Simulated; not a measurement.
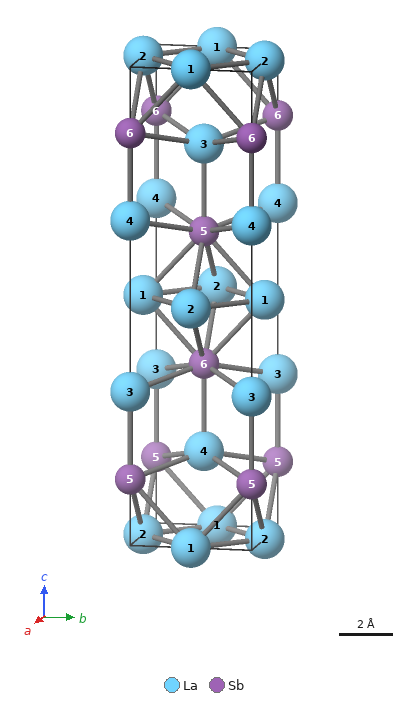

Figure 1. The structure as given in the input (ball-and-stick view of the cell 2 times as large as that of the calculation, set on its symmetry axes, seen slightly off an axis; atoms are numbered from 1 in the order of the input).

Geometry relaxation, with input and output: La2Sb

La2Sb (I4/mmm, 6 atoms in the cell), computed with DFT r2SCAN, scalar-relativistic, plane waves, PAW, no spin polarisation.

The structure derives from an entry of the Crystallography Open Database. It belongs to a series of runs on one base structure; here: volume × 1.040. Figures and captions count atoms from 1; the log counts them from 0 in places.

Input file
```yaml
crystal:
  lattice:
    - [-2.360770774, 2.360770774, 9.2573188775]
    - [2.360770774, -2.360770774, 9.2573188775]
    - [2.360770774, 2.360770774, -9.2573188775]
  atoms:
    - { symbol: La, position: [0.5, 0.0, 0.5] }
    - { symbol: La, position: [0.0, 0.5, 0.5] }
    - { symbol: La, position: [0.3213137704, 0.3213137704, 0.0] }
    - { symbol: La, position: [0.6786862296, 0.6786862296, 0.0] }
    - { symbol: Sb, position: [0.1382603691, 0.1382603691, 0.0] }
    - { symbol: Sb, position: [0.8617396309, 0.8617396309, 0.0] }
basis:
  ecutwfc: 500
  ecutrho_ratio: 4
kpoints:
  mp_grid: { grid: [8, 8, 8] }
hamiltonian:
  xc: r2scan
scf:
  occupations: { method: gaussian, width: 0.05 }
output:
  forces: true
  stress: true
  eigenvalues: true
  write_density: true
  write_potential: true
  elf: true
  volumetric_format: npy
relax:
  f_tol: 0.01
  max_steps: 40
  cell: { stress_tol: 0.1, fix: [volume] }
```

Hardware: 4 threads of Arm Neoverse V1, 24 GiB of memory available, shared host.

Run as:
```bash
dft run input.yaml --threads 4 --pin off --max-ram 8192MiB --backend cpu --events-out ev --progress --plain --runs-dir out
```

What the program printed
```
basis.fft_grid_basis auto: the FFT boxes are laid along the combinations [[1, -1, 0], [0, 1, 0], [1, 0, 1]] of the cell's own vectors, 6.677, 9.841 and 4.722 Å long. The dense box has 50×72×36 points. Along the cell's own vectors, as sized, it would have 72×72×72, 2.88 times as many. Of the 16 symmetry operations that the crystal satisfies within crystal.symmetry.tolerance (time reversal apart; of a slab, those that keep its plane) the dense box along the cell's own vectors carries 16, and the one as laid loses 14 of those. basis.fft_grid_basis: typed keeps the cell's own vectors: state it where this run's energies or levels are differenced outside the engine with another run's, or held beside a run that keeps those vectors. Those combinations have planes normal to reciprocal vector 3, as the cell's own vectors have. Each planar average written beside output.write_density, output.write_potential has a row for each plane of the box: 36. The volumetric files lie along those combinations, not along the cell's own vectors: a cube or XSF file states them, and fields.json those of NumPy files.
Engine: dft, aarch64-unknown-linux-gnu
Pseudopotentials: kind: paw
Pseudopotential: La, paw, valence charge 11, recommended cutoff 500 eV (meta_gga), La.paw
Pseudopotential: Sb, paw, valence charge 15, recommended cutoff 500 eV (meta_gga), Sb.paw
Functional definition: r2SCAN
  parameter k0 = 0.174
  parameter k1 = 0.065
  parameter a1 = 4.9479
  exchange = r2scan_x(k0 = k0, k1 = k1, a1 = a1)
  correlation = r2scan_c
Crystal: 6 atoms, lattice volume = 206.373 Å³
Basis set: ecut = 500 eV, 5233 PW (Γ), FFT grids on a1−a2, a2, a1+a3, exchange–correlation on 200×288×144 points (64 copies of the dense FFT grid, shifted against one another)
Bands: 45, of which v1, the nominal top of the filled ones, is band 37 counted from 1 (36 counted from 0)
Symmetry: 16 space group operations
Space group: I4/mmm (ITA 139), of the structure as read, at distance tolerance 5.9e-5 Å
k-points: 59 of 512
Non-local potential: La, projectors of the file, l = 0: 3, l = 1: 2, l = 2: 2, l = 3: 3
Non-local potential: Sb, projectors of the file, l = 0: 2, l = 1: 2, l = 2: 2, l = 3: 2
PAW form: soft (Blöchl's): semilocal exchange-correlation on the pseudo side does not see the compensation charge
PAW frozen core: La, regenerated for the run's functional (the file was generated under x = pbe(κ = 0.804, μ = 0.2195149727645171), c = pbe(β = 0.06672455060314922))
PAW frozen core: Sb, regenerated for the run's functional (the file was generated under x = pbe(κ = 0.804, μ = 0.2195149727645171), c = pbe(β = 0.06672455060314922))
PAW one-centre angular grid: La, 974 points (default); XC on 160 Gauss nodes
PAW one-centre angular grid: Sb, 590 points (default); XC on 160 Gauss nodes
Initial density: superposition of atomic densities (neutral atoms: chi_scale 0, normalization atom), corrected by the library's trained network
Initial wavefunctions: pseudopotential atomic-orbital guess
Functional: x = r2scan, c = r2scan; τ floored in thin density (d = 2e-4 eV/Å³)
SCF iter   1: F=—  HF=-38063.117155 eV  |F-HF|=—  |Δ(HF+E_count)|=         —  Δρ=7.99e-3  dr2=2.47e-1  dr2_τ=1.57e-2  ethr=1.77e-3  ⟨swp⟩=8.3  Hψ=13497  notcnv=0
preconditioner: auto → Kerker (q_TF=auto, 2.300 Å⁻¹)  [metal: Δε(μ)=0.007 eV  Ē_g=4.523 eV  σ=0.050 eV  W_gap=0.08  n_scr=42 (ndim 8)  ℏωp=12.1 eV  f_vac=0.000  D(μ)=9.23/eV (n_scr^D=80)]
SCF iter   2: F=—  HF=-38063.357056 eV  |F-HF|=—  |Δ(HF+E_count)|=   2.40e-1  Δρ=4.78e-3  dr2=9.30e-2  dr2_τ=1.66e-3  ethr=3.34e-4  ⟨swp⟩=4.9  Hψ=6186  notcnv=0  defer=147
SCF iter   3: F=—  HF=-38063.347769 eV  |F-HF|=—  |Δ(HF+E_count)|=   9.29e-3  Δρ=1.88e-3  dr2=1.54e-2  dr2_τ=4.65e-4  ethr=1.26e-4  ⟨swp⟩=4.5  Hψ=4105  notcnv=0  defer=148
SCF iter   4: F=—  HF=-38063.349972 eV  |F-HF|=—  |Δ(HF+E_count)|=   2.20e-3  Δρ=6.69e-4  dr2=2.97e-3  dr2_τ=4.72e-5  ethr=2.08e-5  ⟨swp⟩=4.3  Hψ=4707  notcnv=0  defer=146
SCF iter   5: F=—  HF=-38063.350361 eV  |F-HF|=—  |Δ(HF+E_count)|=   3.89e-4  Δρ=2.40e-4  dr2=3.28e-4  dr2_τ=2.90e-6  ethr=4.02e-6  ⟨swp⟩=2.4  Hψ=4184  notcnv=0  defer=149
SCF iter   6: F=—  HF=-38063.350421 eV  |F-HF|=—  |Δ(HF+E_count)|=   5.97e-5  Δρ=8.23e-5  dr2=7.57e-5  dr2_τ=4.60e-7  ethr=4.43e-7  ⟨swp⟩=2.4  Hψ=4595  notcnv=0  defer=149
SCF iter   7: F=—  HF=-38063.350450 eV  |F-HF|=—  |Δ(HF+E_count)|=   2.88e-5  Δρ=3.80e-5  dr2=1.94e-5  dr2_τ=1.01e-7  ethr=1.02e-7  ⟨swp⟩=2.4  Hψ=4367  notcnv=0  defer=149
SCF iter   8: F=—  HF=-38063.350451 eV  |F-HF|=—  |Δ(HF+E_count)|=   9.16e-7  Δρ=1.53e-5  dr2=3.39e-6  dr2_τ=1.23e-8  ethr=2.62e-8  ⟨swp⟩=2.2  Hψ=3129  notcnv=0  defer=149
SCF iter   9: F=—  HF=-38063.350451 eV  |F-HF|=—  |Δ(HF+E_count)|=   1.91e-7  Δρ=4.49e-6  dr2=2.96e-7  dr2_τ=1.41e-9  ethr=4.58e-9  ⟨swp⟩=2.0  Hψ=3664  notcnv=0  defer=149
SCF iter  10: F=-38063.350451 eV  HF=-38063.350451 eV  |F-HF|=7.01e-9  |Δ(HF+E_count)|=   8.95e-9  Δρ=1.12e-6  dr2=1.17e-8  dr2_τ=1.14e-10  ethr=1.35e-10  ⟨swp⟩=25.2  Hψ=26602  notcnv=0
SCF 1 converged in 10 iterations: F = -38063.350451 eV  dr2 = 1.17e-8
  greatest PAW one-centre occupation: 0.993 electrons in one spin orbital (limit 2), on the Sb atom at site 5 (counted from 0), in its partial waves of l = 2
relax step   1: F+E_penalty+E_count = -38063.35045086 eV  Δ(F+E_penalty+E_count) = +0.000e0 eV  max|allowed force component| = 5.515e-3 eV/Å  Δτ_max = 0.0000 Å  P = -2.006 GPa  Ω = 206.373 Å³  fix = [volume]  reactions: volume -2.006 GPa  (10 SCF iters, dr2 threshold 1.00e-7 eV, accepted)
Initial density: handed on by an earlier stage of this run
Initial wavefunctions: pseudopotential atomic-orbital guess (no wavefunctions were taken with the density)
iter 1 solved again at ethr=9.74e-7 eV; its pass at ethr=3.10e-3 eV (dr2=7.21e-4 eV) is discarded
SCF iter   1: F=—  HF=-38063.350424 eV  |F-HF|=—  |Δ(HF+E_count)|=         —  Δρ=1.58e-6  dr2=3.15e-8  dr2_τ=2.93e-10  ethr=9.74e-7  ⟨swp⟩=3.5  Hψ=21584  notcnv=0
eigensolver tolerance schedule: the retry pair's looser diagonalisation over-reported the residual by 22897.55 of it (diagonalisation noise at an unbounded share of the residual, at the tolerance the schedule requests for it); recorded, not acted on — ethr = c·dr2/N_el stays at c = 1.0e-1
preconditioner: auto → Kerker (q_TF=auto, 2.300 Å⁻¹)  [metal: Δε(μ)=0.003 eV  Ē_g=4.316 eV  σ=0.050 eV  W_gap=0.03  n_scr=42 (ndim 8)  ℏωp=12.1 eV  f_vac=0.000  D(μ)=9.10/eV (n_scr^D=80)]
SCF iter   2: F=—  HF=-38063.350451 eV  |F-HF|=—  |Δ(HF+E_count)|=   2.65e-5  Δρ=9.63e-7  dr2=4.06e-9  dr2_τ=1.96e-10  ethr=4.25e-11  ⟨swp⟩=4.1  Hψ=7501  notcnv=0
SCF iter   3: F=—  HF=-38063.350451 eV  |F-HF|=—  |Δ(HF+E_count)|=  8.08e-10  Δρ=6.71e-7  dr2=1.53e-9  dr2_τ=2.05e-11  ethr=5.48e-12  ⟨swp⟩=1.9  Hψ=3112  notcnv=0
SCF iter   4: F=-38063.350451 eV  HF=-38063.350451 eV  |F-HF|=6.55e-11  |Δ(HF+E_count)|=  4.58e-10  Δρ=3.29e-7  dr2=1.26e-10  dr2_τ=2.16e-11  ethr=1.00e-12  ⟨swp⟩=13.6  Hψ=20243  notcnv=0
SCF 2 converged in 4 iterations: F = -38063.350451 eV  dr2 = 1.26e-10
relax step   2: F+E_penalty+E_count = -38063.35045087 eV  Δ(F+E_penalty+E_count) = -8.244e-9 eV  max|allowed force component| = 5.563e-3 eV/Å  Δτ_max = 0.0000 Å  P = -2.006 GPa  Ω = 206.373 Å³  fix = [volume]  reactions: volume -2.006 GPa  stress off target by 8.34e-2 GPa on what of the cell is left free  SCF on the basis re-selected at this cell (its energy is not comparable with the rows above)  (4 SCF iters)
```

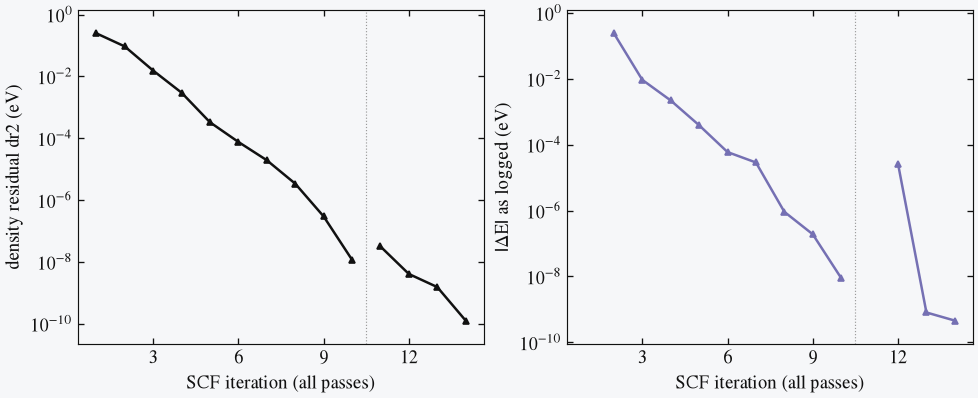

Figure 2. Convergence of the self-consistent field: density residual dr2 and size of the energy change against the SCF iteration. The dotted lines part the SCF passes of the relaxation: geometry steps, rejected trials and re-solves on a re-selected basis. The passes take 10 and 4 iterations.

```
basis re-selected at this cell: Δ(F+E_penalty+E_count) = -8.244e-9 eV, ΔP = -0.000 GPa vs the last step (what re-selecting the basis moved, of the pressure what is left beyond the Pulay correction that the steps carried, after the strain that the cell walked since its last selection, with what the two solves' SCF thresholds leave and, on support functions, any second-order correction that the steps lacked; it is no measure of the basis error at this ecutwfc). This SCF's stress stands 8.34e-2 GPa from its target on what of the cell is left free (relax.cell.stress_tol is 1.00e-1 GPa) and its largest allowed force component is 5.56e-3 eV/Å (relax.f_tol is 1.00e-2 eV/Å): within both
SCF converged after 4 iterations
Free energy (F): -38063.350451 eV
Harris-Foulkes:  -38063.350451 eV  (|F-HF|=6.55e-11)
Internal energy: -38063.339072 eV  (E = F + TS)
E sigma→0 (E₀):  -38063.344762 eV
Entropy (-TS):   -0.011378 eV (-1.896 meV/atom)
Fermi energy:    10.937190 eV
--- Per-component energies (eV) ---
  E_band       = -536.049549
  E_kinetic    = 1181.071172
  E_local      = -4805.875002  (includes V_loc(G=0)·N_el)
  E_nonlocal   = 1101.809545
  E_hartree    = 2028.537378
  E_xc         = -783.154892
  E_vxc        = -846.076970  (∫ρ·V_xc dr)
  E_paw        = -30956.743887  (= ΣΔE_a)
  E_vpaw       = -1270.131114  (= ΣTr[D̂ρ^β])
  E_aug_tail   = -0.000001  (compensation charges beyond the density's cutoff)
  E_vtau       = 46.078015  (kinetic-family band-sum trace: ∫τ·v_τ [+ j·A + Jᵃ·Aᵃ] dr)
  E_ewald      = -5830.269508
  E_core_change = 1.286124  (= ΣΔE_core)
  E_smearing   = -0.011378  (= −TS)
  E_closure    = 0.000000  (closes the sum)
  Σ components = -38063.350451   (vs F -38063.350451, Δ=0.00e0)
--- Forces (eV/Å), atoms counted from 1 ---
  atom   1  La     0.00000000     0.00000000     0.00000000
  atom   2  La     0.00000000    -0.00000000     0.00000000
  atom   3  La     0.00000000     0.00000000     0.00556320
  atom   4  La     0.00000000     0.00000000    -0.00556320
  atom   5  Sb     0.00000000     0.00000000    -0.00143510
  atom   6  Sb    -0.00000000     0.00000000     0.00143510
  max |Σ_I F_I| component: 3.04e-18 eV/Å
--- Stress (GPa, compression-positive) ---
       -1.964579      -0.000000       0.000000
       -0.000000      -1.964579       0.000000
        0.000000       0.000000      -2.089689
  P = ⅓ Tr σ = -2.0063 GPa (-20.063 kbar)
--- Band table (eV; the first three rows and the last of 59) ---
  k-point 0: bands = ["-23.4613", "-23.4303", "-23.1624", "-22.6868", "-18.2186", "-18.2185", "-18.2169", "-18.2146", "-18.2110", "-18.2110", "-18.2110", "-18.2110", "-18.2059", "-18.2052", "-7.1073", "-7.1073", "-6.8450", "-6.7499", "-6.7233", "-6.7233", "-6.6010", "-6.6010", "-6.3130", "-5.9543", "-5.5198", "-5.5198", "1.1650", "1.7113", "7.1998", "8.7819", "8.7942", "8.9391", "8.9391", "9.6019", "9.6019", "10.1784", "10.3579", "10.5616", "11.0700", "11.5352", "11.5352", "12.2626", "12.4760", "12.4874", "12.4913"]
  k-point 1: bands = ["-23.4574", "-23.4311", "-23.1285", "-22.7223", "-18.2188", "-18.2188", "-18.2169", "-18.2148", "-18.2111", "-18.2109", "-18.2109", "-18.2108", "-18.2054", "-18.2048", "-7.1645", "-6.8839", "-6.8637", "-6.7521", "-6.7440", "-6.6664", "-6.6220", "-6.6029", "-6.3085", "-5.9892", "-5.8370", "-5.4913", "1.3340", "1.7666", "7.4457", "8.3793", "8.8325", "8.8974", "8.9114", "9.1354", "9.1729", "10.5058", "10.5133", "10.7857", "11.0316", "11.7121", "11.8110", "12.2832", "12.4979", "12.5046", "12.5239"]
  k-point 2: bands = ["-23.4486", "-23.4334", "-23.0446", "-22.8063", "-18.2190", "-18.2188", "-18.2166", "-18.2150", "-18.2114", "-18.2110", "-18.2105", "-18.2105", "-18.2044", "-18.2041", "-7.2917", "-6.8530", "-6.7986", "-6.7947", "-6.6766", "-6.6502", "-6.5986", "-6.4852", "-6.2763", "-6.2686", "-6.0705", "-5.4206", "1.6492", "1.7911", "8.0112", "8.0896", "8.0923", "8.4655", "8.5500", "8.8557", "9.9633", "10.4277", "10.7647", "10.7859", "11.6877", "12.2650", "12.3206", "12.3937", "12.4655", "12.4902", "12.5456"]
  k-point 58: bands = ["-23.4589", "-23.4328", "-23.1622", "-22.6868", "-18.2186", "-18.2185", "-18.2168", "-18.2147", "-18.2113", "-18.2113", "-18.2107", "-18.2107", "-18.2058", "-18.2052", "-7.1104", "-7.1104", "-6.8998", "-6.7093", "-6.7093", "-6.6259", "-6.6117", "-6.6117", "-6.3887", "-5.9543", "-5.5200", "-5.5200", "1.3726", "1.5128", "7.3351", "8.6037", "8.6059", "8.7607", "8.7607", "9.8708", "9.8708", "10.1445", "10.1821", "10.5301", "11.5710", "11.9889", "11.9889", "12.0775", "12.0775", "12.1009", "12.3560"]
--- Relaxed structure (1 steps of the walk, 1 accepted, 1 SCFs on fresh bases) ---
  F+E_penalty+E_count = -38063.35045087 eV   max|allowed force component| = 5.563e-3 eV/Å   (the final SCF, on the basis selected at the relaxed cell)
  cell:  # Å, volume = 206.3730 Å³
    - [-2.360770774, 2.360770774, 9.2573188775]
    - [2.360770774, -2.360770774, 9.2573188775]
    - [2.360770774, 2.360770774, -9.2573188775]
  atoms:
    - { symbol: La, position: [0.5, 0.0, 0.5] }
    - { symbol: La, position: [0.0, 0.5, 0.5] }
    - { symbol: La, position: [0.32131377040000003, 0.32131377040000003, 0.0] }
    - { symbol: La, position: [0.6786862296000001, 0.6786862296000001, 0.0] }
    - { symbol: Sb, position: [0.13826036910000003, 0.13826036910000003, 0.0] }
    - { symbol: Sb, position: [0.8617396309000002, 0.8617396309000002, 0.0] }
```

Trajectory as extended XYZ (Å, eV, eV/Å), 2 frames, from step=1 to step=2
```
6
Lattice="-2.3608 2.3608 9.2573 2.3608 -2.3608 9.2573 2.3608 2.3608 -9.2573" Properties=species:S:1:pos:R:3:forces:R:3 step=1 energy=-38063.35045 pressure_GPa=-2.01
La    0.0000    2.3608    0.0000    0.0000   0.0000   0.0000
La    2.3608    0.0000    0.0000    0.0000   0.0000   0.0000
La    0.0000    0.0000    5.9490    0.0000   0.0000   0.0055
La    0.0000    0.0000   12.5656    0.0000   0.0000  -0.0055
Sb    0.0000    0.0000    2.5598    0.0000   0.0000  -0.0015
Sb    0.0000    0.0000   15.9548    0.0000   0.0000   0.0015
6
Lattice="-2.3608 2.3608 9.2573 2.3608 -2.3608 9.2573 2.3608 2.3608 -9.2573" Properties=species:S:1:pos:R:3:forces:R:3 step=2 energy=-38063.35045 pressure_GPa=-2.01
La    0.0000    2.3608    0.0000    0.0000   0.0000   0.0000
La    2.3608    0.0000    0.0000    0.0000   0.0000   0.0000
La    0.0000    0.0000    5.9490    0.0000   0.0000   0.0056
La    0.0000    0.0000   12.5656    0.0000   0.0000  -0.0056
Sb    0.0000    0.0000    2.5598    0.0000   0.0000  -0.0014
Sb    0.0000    0.0000   15.9548    0.0000   0.0000   0.0014
```

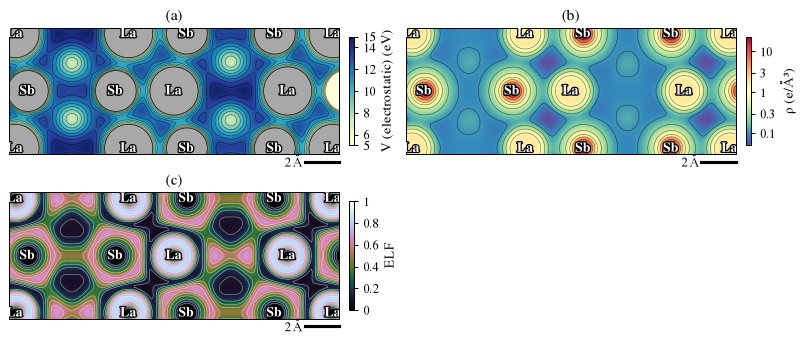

Figure 3. (a) electrostatic potential energy of an electron; (b) valence electron density; (c) ELF on the (11̄0) plane of the conventional cell. Grey discs, where drawn, cover atomic cores. Atoms in the plane: La and Sb. Away from the nuclei the density in this plane falls to 0.05 e/Å³ at its lowest.  The strong features right at La lie inside the PAW spheres (semicore, d or f shells) and say nothing about bonding. Outside the cores the potential energy rises away from the atoms and is highest about 2.5 Å from the nearest atoms; outside the discs it spans about 9 eV, and its zero is arbitrary. In a PAW calculation such maps are meaningful between the atoms, not at the nuclei.

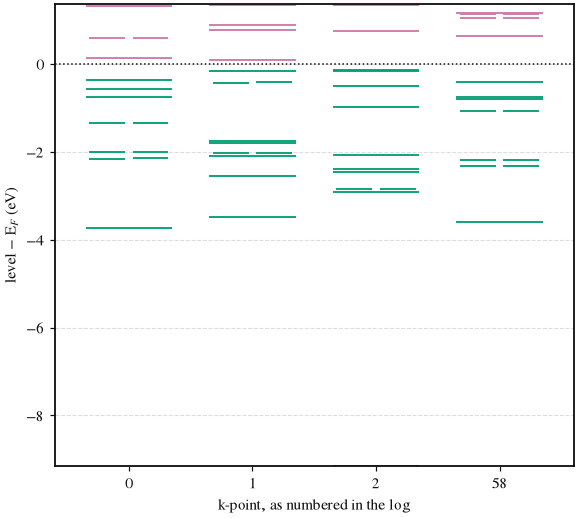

Figure 4. Kohn–Sham levels near the Fermi level (dotted) at the few k-points that the log prints; levels within 0.02 eV of each other stand side by side. The system is metallic on the full mesh.

Results in brief

- outcome: converged
- space group (tolerance 0.01 Å): I4/mmm (139)
- electrons treated: 74
- free energy: −38063.3505 eV
- Fermi energy: 10.937 eV
- gap on the k-point mesh: none (metallic)
- pressure: −2.01 GPa
- final volume: 206.37 Å³
- largest force (length of the vector) at the end: 0.006 eV/Å
- final cell: a = 9.841 Å, b = 9.841 Å, c = 9.841 Å, α = 152.24°, β = 152.24°, γ = 39.66°
- wall time: 65 s (CPU time 4.3 min)
- peak memory: 1.5 GiB
